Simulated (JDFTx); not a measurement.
## SnTe: 7 runs along one coordinate

System: SnTe (Fm-3m, 2 atoms in the cell).
Method: Kohn-Sham DFT of a periodic cell, PBEsol, PseudoDojo-SR-PBEsol-0.4.1-standard, no spin polarisation (JDFTx 1.7.0 (patched build)).

The 7 runs differ only in the geometry, by an even scaling of the cell at fixed fractional positions. The structure derives from an entry of the Crystallography Open Database.

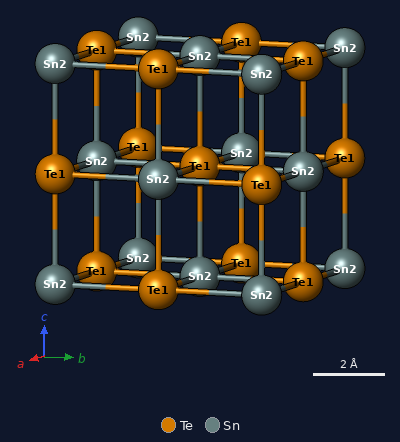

Figure 1. The structure of run 4 (ball-and-stick view of the cell 4 times as large as that of the calculation, set on its symmetry axes, seen slightly off an axis; atoms are numbered from 1 in the order of the input). An atom can appear more than once, as a periodic image.

## Input of run 4
```
lattice \
    0.0000000000     5.9542435598     5.9542435598 \
    5.9542435598     0.0000000000     5.9542435598 \
    5.9542435598     5.9542435598     0.0000000000
coords-type Cartesian
ion Te     5.9542435598     5.9542435598     5.9542435598 1
ion Sn     0.0000000000     0.0000000000     0.0000000000 1

ion-species pseudo/Te.upf
ion-species pseudo/Sn.upf
elec-cutoff 40 320
elec-ex-corr gga-PBEsol
kpoint-folding 7 7 7
elec-smearing Fermi 0.0018374661
elec-n-bands 22
electronic-SCF nIterations 100 energyDiffThreshold 1e-09
electronic-minimize nIterations 30 energyDiffThreshold 1e-7
forces-output-coords Cartesian

dump-name run.$VAR
dump End Ecomponents EigStats BandEigs Kpoints Forces Stress ElecDensity Dtot KEdensity
```

Command:
```bash
jdftx -c 1 -i SnTe.in -o SnTe.out
```

Run 2 differs from it as follows:
```diff
-    0.0000000000     5.9542435598     5.9542435598 \
-    5.9542435598     0.0000000000     5.9542435598 \
-    5.9542435598     5.9542435598     0.0000000000
+    0.0000000000     5.8737709443     5.8737709443 \
+    5.8737709443     0.0000000000     5.8737709443 \
+    5.8737709443     5.8737709443     0.0000000000
-ion Te     5.9542435598     5.9542435598     5.9542435598 1
+ion Te     5.8737709443     5.8737709443     5.8737709443 1
```

## Results, with one run withheld

```csv
run,volume per atom (Å³),"free energy per atom, from the lowest run given (meV)",pressure (GPa),gap on the mesh (eV)
1,29.404,14.37,2.93,0.63
2,30.030,?,?,?
3,30.656,0.65,0.64,0.68
4,31.281,0.00,−0.32,0.67
5,31.907,2.89,−1.18,0.66
6,32.532,8.99,−1.96,0.66
7,33.158,17.95,−2.65,0.66
```

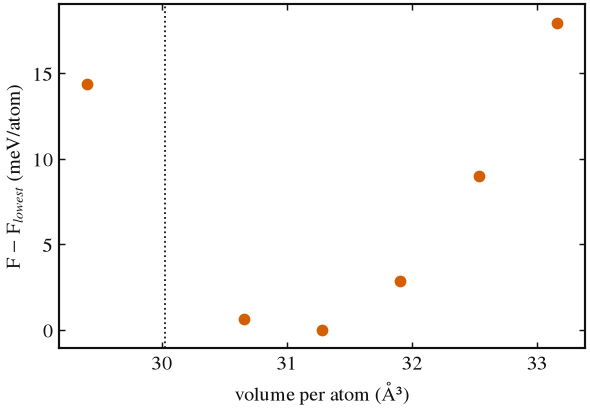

Figure 2. Free energy per atom of the runs given; the dotted line marks run 2.

Estimate the energy of run 2 from the others.

A cubic polynomial in V^(−2/3) (the Birch–Murnaghan form), fitted to the 6 runs given, misses them by at most 0.01 meV per atom. With x = V^(−2/3) − 0.10037 Å⁻², it reads F = 0.43539 − 1593.6 x + 9.9523e+05 x² + 2.1678e+06 x³ (meV per atom). At run 2 it gives 5.29 meV per atom, and the run itself gives 5.29. The slope of the fit gives a pressure −dF/dV of 1.73 GPa there, and the run prints 1.72 GPa. The fit has its minimum at 31.076 Å³ per atom, where V d²F/dV² gives 46.9 GPa: the bulk modulus at this level, since symmetry fixes the shape and the positions. The gap on the mesh lies between 0.63 eV (run 1) and 0.68 eV (run 3); run 2 has 0.67 eV. These are gaps of this functional on this mesh, which can miss the band edges; they aren't the measured gap.

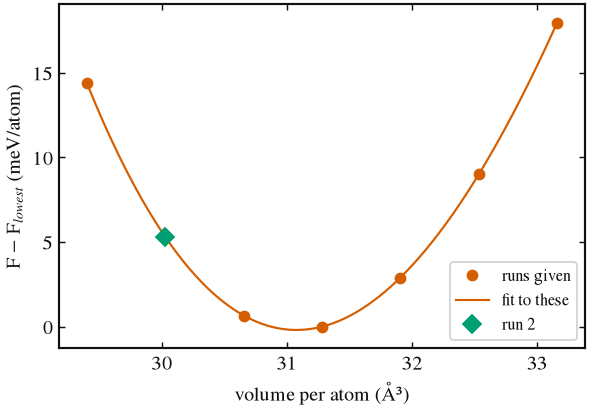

Figure 3. The fit and the withheld run.

## Some lines of the output (run 2)
```
[...]
unit cell volume = 405.304
     Etot =     -161.0832398757902979
        F =     -161.0832429967389317
	HOMO-LUMO gap: +0.024677
	Optical gap  : +0.024677 at state 3 ( [ +0.000000 +0.000000 +0.428571 ] spin 0 )
```

Time and hardware: 7 timed runs behind this (PBEsol equation of state; inputs of 2 atoms) took 65 s to 1.7 min of wall time each (median 74 s), on one thread of Intel Xeon Platinum 8375C (Ice Lake). The hosts were shared with other jobs, which can slow a run.
